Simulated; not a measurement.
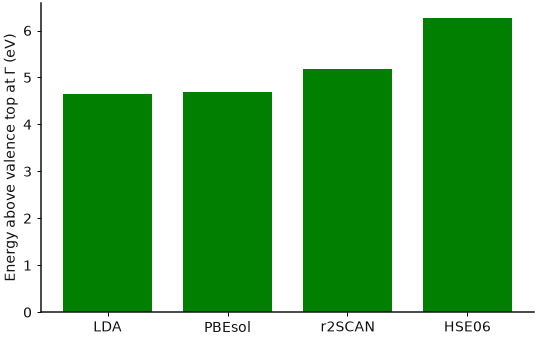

Lowest conduction level at Γ, counted from the valence-band top at Γ, by several methods on one cell of BaWO₄, space group I4_1/a (No. 88), 12 atoms in the primitive cell; a = 5.667 Å, c = 12.739 Å (tetragonal axes). All runs are without spin-orbit coupling and carry no moments. The cell is at −6 GPa in LDA. In some of the methods the smallest gap lies off these points.

Q: How do the methods rank at Γ?

A: From low to high: LDA 4.64, PBEsol 4.70, r2SCAN 5.18, HSE06 6.27 eV.

| method | program | Γ (eV) |
| --- | --- | --- |
| LDA | unnamed code | 4.64 |
| PBEsol | unnamed code | 4.70 |
| r2SCAN | unnamed code | 5.18 |
| HSE06 | unnamed code | 6.27 |

Settings. LDA: built-in PAW, 7×7×7 k mesh, 420 eV cutoff, Fermi-Dirac smearing of 0.05 eV. PBEsol: built-in PAW, 7×7×7 k mesh, 420 eV cutoff, Fermi-Dirac smearing of 0.05 eV. r2SCAN: built-in PAW, 7×7×7 k mesh, 500 eV cutoff, Fermi-Dirac smearing of 0.05 eV. HSE06: built-in PAW, 6×6×6 k mesh, 420 eV cutoff, Fermi-Dirac smearing of 0.05 eV.

Spin-orbit coupling is left out, which matters for W. The PAW data sets were made with another functional. The cell is a database's computed one. LDA, GGA and most meta-GGA functionals understate gaps. Over all k points computed the smallest gap is 6.24 eV in HSE06, from the valence top at Γ to the conduction bottom at Z.

Run times: 4 timed runs behind this (inputs of 12 atoms) took 14 s to 2.6 min of wall time each, on 2 to 4 threads of various AMD EPYC, Arm Neoverse and Intel Xeon processors, plus one NVIDIA H100 GPU for one of the runs. For example: LDA band structure, 14 s on 4 threads; HSE06 single point, 2.6 min on one NVIDIA H100 GPU, with 2 threads. The times give a sense of scale, and aren't a controlled comparison. The hosts were shared, and the program was a development build.
